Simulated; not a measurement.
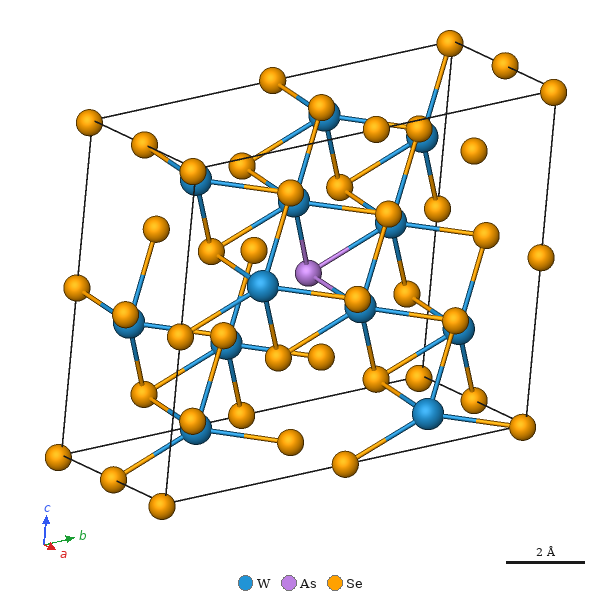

This ball-and-stick model is shown slightly off an axis. Thin lines show the supercell, with boundary atoms drawn in all their periodic places. The host is WSe$_{2}$, in a cell of 36 sites, and the cell carries a charge of +1.

**What has been changed against the perfect crystal?**

Arsenic on a selenium site (a substitutional impurity). It is bonded to three W in a trigonal pyramidal arrangement at about 2.5 Å. Some metal-metal contacts may not be counted.

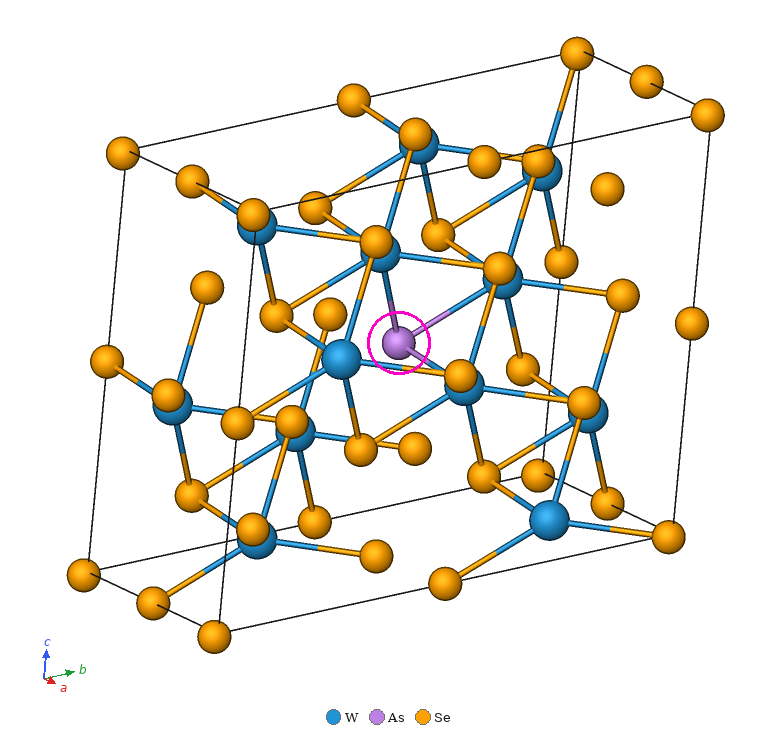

The same cell with a ring at the defect's site.

The atoms were relaxed in the host's cell with DFT PBE+D3(BJ), scalar-relativistic, plane waves, PAW.

Timing: the PBE+D3(BJ) relaxation behind this (36 atoms in its input) took 2.6 min of wall time on 4 threads of Intel Xeon 6975P-C (Granite Rapids), with a peak memory of 4.8 GiB. The machine was shared, so the time is rough. The program was a development build.
